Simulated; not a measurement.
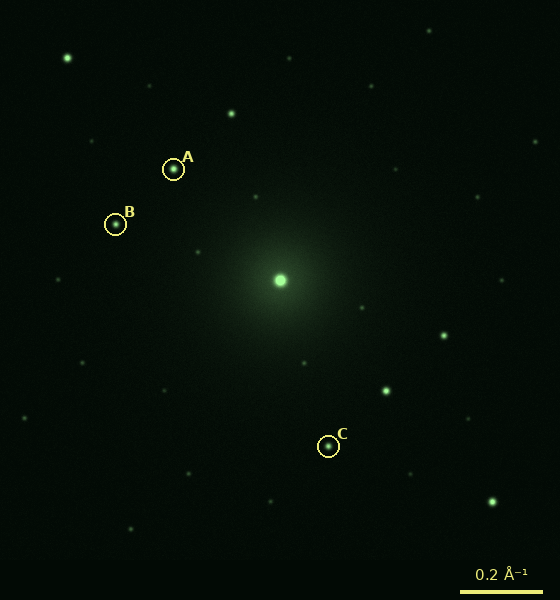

The pattern is a kinematic simulation for 100 kV electrons (no multiple scattering; isotropic B = 0.5 Å²). The zone axis points towards the electron source and the pattern is seen from the source side.

Ta, space group P4_2/mnm (No. 136), a = 10.247 Å, c = 5.335 Å. Structure: coordinates from a relaxation with the program, DFT PBE, scalar-relativistic, plane waves, PAW.

Spot A is indexed 0 0 -2 and spot B 0 2 -2.

Give hkl for C.

Answer. C = −2A + B = 0 2 2 (d = 2.366 Å).

Which zone axis is this?

Answer. The cross product of A and B is parallel to [100]; every spot obeys hu + kv + lw = 0.

What are the spacings of A and B and the angle between them?

Answer. d(A) = 2.668 Å, d(B) = 2.366 Å, and the angle is 27.5°.

Time and hardware: the PBE cell relaxation behind this (30 atoms in its input) took 6.6 min on 4 threads (processor not recorded). The program was a development build.
